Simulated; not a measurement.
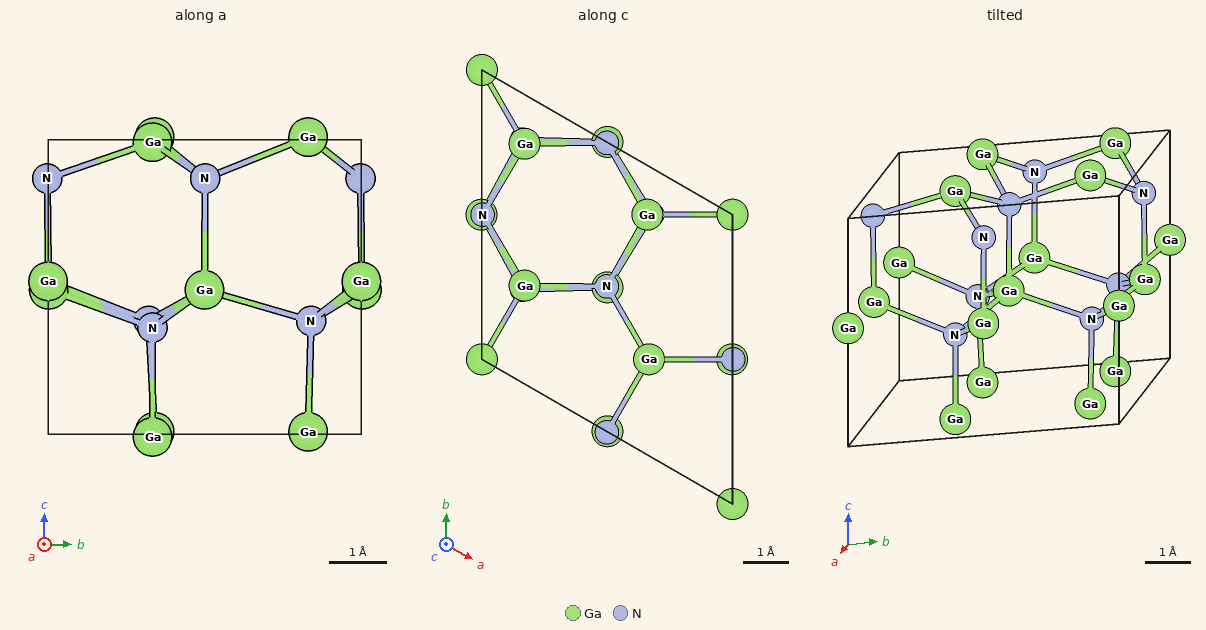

View along the a axis, along the c axis and slightly off an axis, drawn as a ball-and-stick model. The lines enclose the conventional unit cell; boundary atoms appear with their images.

Bonding distances used: Ga–N up to 2.48 Å (cut-off distances).

**Formula?**

Ga₈N₇. The cell holds 8 Ga, 7 N, counting shared atoms by their share.

**Which of the Bravais lattices applies?**

Primitive hexagonal lattice; the crystal system is trigonal.

**Give the coordination environment of N.**

Four Ga in a tetrahedral arrangement at about 1.9 to 2.0 Å.

**Is the bonded network molecular, chain-like, layered or three-dimensional?**

The bonds build a three-dimensional framework.

The cell started as a structure listed in the Materials Project, repeated into a supercell with a point defect put in. The atoms were relaxed in a fixed cell with the program, DFT PBE, scalar-relativistic, plane waves, PAW.

Run time: the PBE relaxation behind this (15 atoms in its input) took 2.5 s on 4 threads of AMD EPYC 9R45 (Zen 5), with a peak memory of 0.49 GiB. The host was shared with other jobs. The program was a development build.
